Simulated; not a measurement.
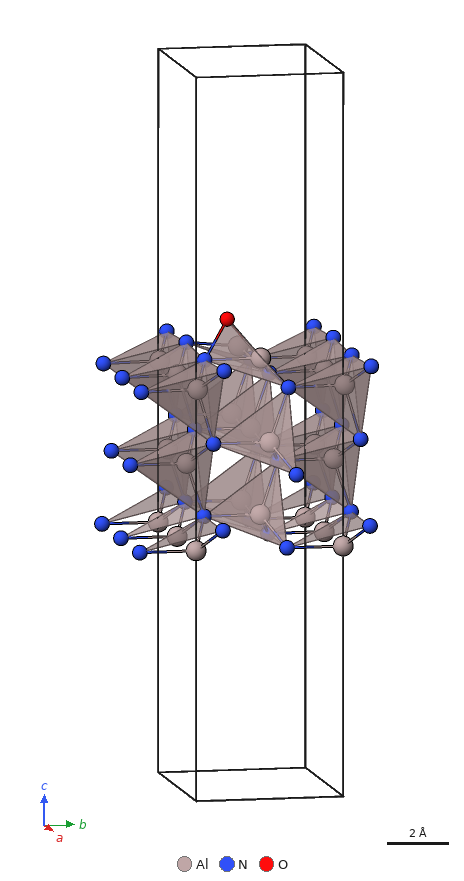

The crystal in a polyhedral representation, seen slightly off an axis. The simulation cell is drawn as a box. Some neighbours outside the box are added. Cell: a = 6.219 Å, b = 4.979 Å, c = 24.283 Å, α = 90.00°, β = 90.00°, γ = 90.00°.

The formula is Al₁₂N₁₂O. It has 25 atoms to the cell (12 Al, 12 N, 1 O). Counting atoms within bonding range gives coordination numbers of Al 3 to 4 (mean 3.8), N 3 to 4 (mean 3.8) and O 2.

Provenance: a structure based on an entry of the Crystallography Open Database, from which, or from its relaxed cell, a slab was cut and an adsorbate added. The atoms were relaxed in a fixed cell with DFT PBE+D3(BJ), scalar-relativistic, plane waves, PAW, but for twelve held in place.

Some atoms or directions were held in place while the rest relaxed, and force components of up to 1.9 eV/Å remain.

The PBE+D3(BJ) relaxation behind this (25 atoms in its input) took 10 min of wall time on 4 threads of Intel Xeon Platinum 8259CL (Skylake/Cascade Lake), with a peak memory of 1.8 GiB. The host was shared with other jobs. The program was a development build.
